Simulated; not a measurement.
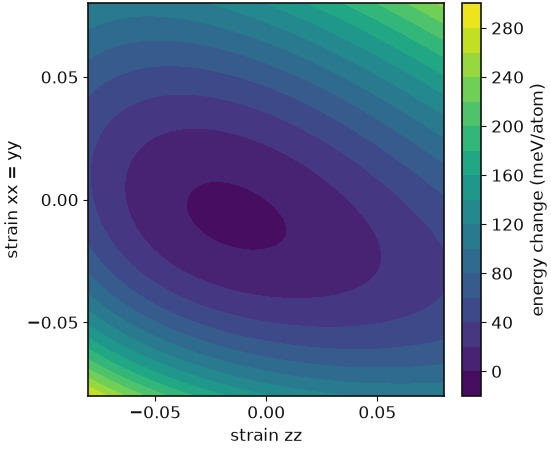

The figure shows the map of the energy change over strain zz and strain xx = yy.

Computed with an electronic-structure code: biaxial strain in the xy plane and strain along z of a crystal, fractional coordinates fixed, by plane-wave density functional theory with PAW datasets, free energies less that of the undisturbed cell, pressure positive in compression. Level: PBEsol, no spin polarisation.

### For which of these solids was it computed?
A. Ag, Im-3m (No. 229), 18.2 Å³/atom
B. TaRu, P4/mmm (No. 123), 15.8 Å³/atom
C. Sn, I4_1/amd (No. 141), 27.7 Å³/atom

C, Sn: energy change from 0 meV/atom to 283 meV/atom. The others give: TaRu, energy change from 0 meV/atom to 828 meV/atom; Ag, energy change from −49 meV/atom to 363 meV/atom.

For Ag, limits of the calculation: reference crystal is not relaxed.

For Sn, limits of the calculation: reference crystal is not relaxed.

For TaRu, limits of the calculation: no spin polarisation, a magnetic state may lie lower; reference crystal is not relaxed.

Cost: 75 of the runs behind this (PBEsol single point) took 2.1 to 23 s of wall time each (median 8.7 s), on one thread of Arm Neoverse V2 or Intel Xeon Platinum 8488C (Sapphire Rapids). The hosts were shared, and the program was a development build.
